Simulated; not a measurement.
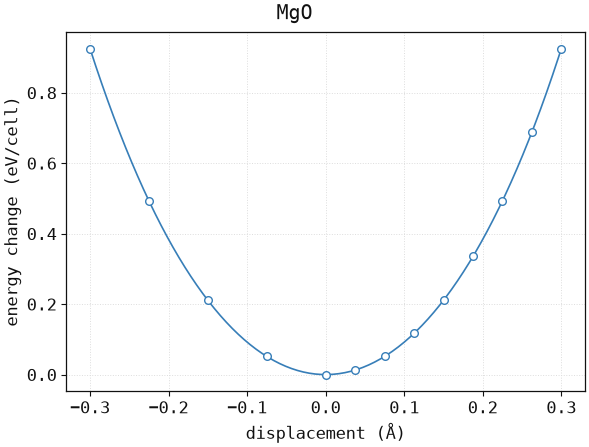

The plot gives the computed energy change against displacement for MgO, space group P6_3/mmc (No. 194).

Starting cell:
```yaml
crystal:
  lattice:
    - [3.48410, 0.00000, 0.00000]
    - [-1.74205, 3.01732, 0.00000]
    - [0.00000, 0.00000, 4.18569]
  atoms:
    - { symbol: Mg, position: [0.66667, 0.33333, 0.75000] }
    - { symbol: Mg, position: [0.33333, 0.66667, 0.25000] }
    - { symbol: O, position: [0.66667, 0.33333, 0.25000] }
    - { symbol: O, position: [0.33333, 0.66667, 0.75000] }
```

Computed with an electronic-structure code: all atoms of one element of a crystal moved along a line, all else fixed, by plane-wave density functional theory with PAW datasets, free energies less that of the undisturbed cell, pressure positive in compression; scalar-relativistic. Level: r2SCAN, no spin polarisation.

```json
{"setting": "wave cutoff", "value": "500 eV"}
{"setting": "k mesh", "value": "6×6×6"}
{"setting": "occupations", "value": "Gaussian"}
{"setting": "smearing width", "value": "0.05 eV"}
{"setting": "k shift", "value": "(0, 0, 0) (mesh steps)"}
{"setting": "start", "value": "relaxed"}
{"setting": "moved element", "value": "O"}
{"setting": "direction", "value": "(0, -1, 0) (Cartesian unit vector)"}
```

The points at displacement −0.225, −0.075, 0.15 and 0.3 follow from computed ones by symmetry.

From this curve and the settings, what does the calculation give for the force along the direction (sum over moved atoms), pressure and gap on the k mesh at the same points?

The force along the direction (sum over moved atoms) falls from 6.9 eV/Å at displacement −0.3000 Å to −6.9 eV/Å at 0.3000 Å, and changes sign near 0.000 Å. The pressure goes from 8.571 GPa at displacement −0.3000 Å to 8.571 GPa at 0.3000 Å, not monotonically, with a low of 0.023 GPa at 0.0000 Å. The gap on the k mesh stays open and runs from 4.015 eV at displacement −0.3000 Å to 4.015 eV at 0.3000 Å, with its largest value, 4.093 eV, at 0.0000 Å.

| displacement (Å) | force along the direction (sum over moved atoms) (eV/Å) | pressure (GPa) | gap on the k mesh (eV) |
| --- | --- | --- | --- |
| −0.3000 | 6.9 | 8.571 | 4.015 |
| −0.2250 | 4.7 | 4.673 | 4.048 |
| −0.1500 | 2.9 | 2.040 | 4.073 |
| −0.0750 | 1.4 | 0.520 | 4.088 |
| 0.0000 | 0.0 | 0.023 | 4.093 |
| 0.0375 | −0.7 | 0.147 | 4.092 |
| 0.0750 | −1.4 | 0.520 | 4.088 |
| 0.1125 | −2.1 | 1.148 | 4.082 |
| 0.1500 | −2.9 | 2.040 | 4.073 |
| 0.1875 | −3.7 | 3.209 | 4.062 |
| 0.2250 | −4.7 | 4.673 | 4.048 |
| 0.2625 | −5.7 | 6.451 | 4.033 |
| 0.3000 | −6.9 | 8.571 | 4.015 |

Cost: 9 of the runs behind this (r2SCAN single point; inputs of 4 atoms) needed 4.6 to 12 s of wall time each (median 9.7 s), on one thread of Arm Neoverse V2. Launch command: `dft run input.yaml --threads 1 --pin off --max-ram 2560MiB --backend cpu --events-out ev --progress --plain --runs-dir out`. The hosts were shared with other jobs. The program was a development build.
